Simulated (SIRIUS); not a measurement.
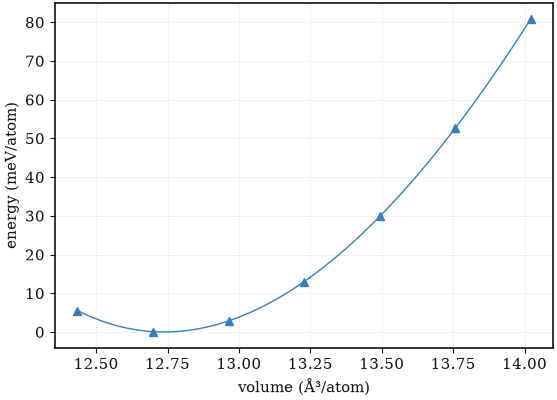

Plotted: energy against volume.

Method: plane-wave DFT, no spin polarisation; energies at scaled volumes of the given cell, shape and fractions fixed, counted from the fit's minimum, third-order Birch-Murnaghan fit (SIRIUS 7.10.0). Level: PBEsol.

For which of these solids was it computed?
A. W, Im-3m (No. 229)
B. ZrC, Fm-3m (No. 225)
C. TiB₂, P6/mmm (No. 191)

Answer. B, ZrC: energy from 0.09 meV/atom to 80.84 meV/atom, V0 12.74 Å³/atom, B0 236 GPa. The others give: TiB₂, energy from 0.03 meV/atom to 38.90 meV/atom, V0 8.398 Å³/atom, B0 266 GPa; W, energy from 1.19 meV/atom to 67.07 meV/atom, V0 15.71 Å³/atom, B0 317 GPa.

For TiB₂, limits of the calculation: the atomic fractions, and in a volume scan the shape, are frozen while scaling, which makes layered, chain and framework solids too stiff.

Run times: 3 timed runs behind this (PBEsol equation of state) needed 3.7 to 6.6 min of wall time each, on one thread of Arm Neoverse N1 or Arm Neoverse V1. The hosts were shared with other jobs.
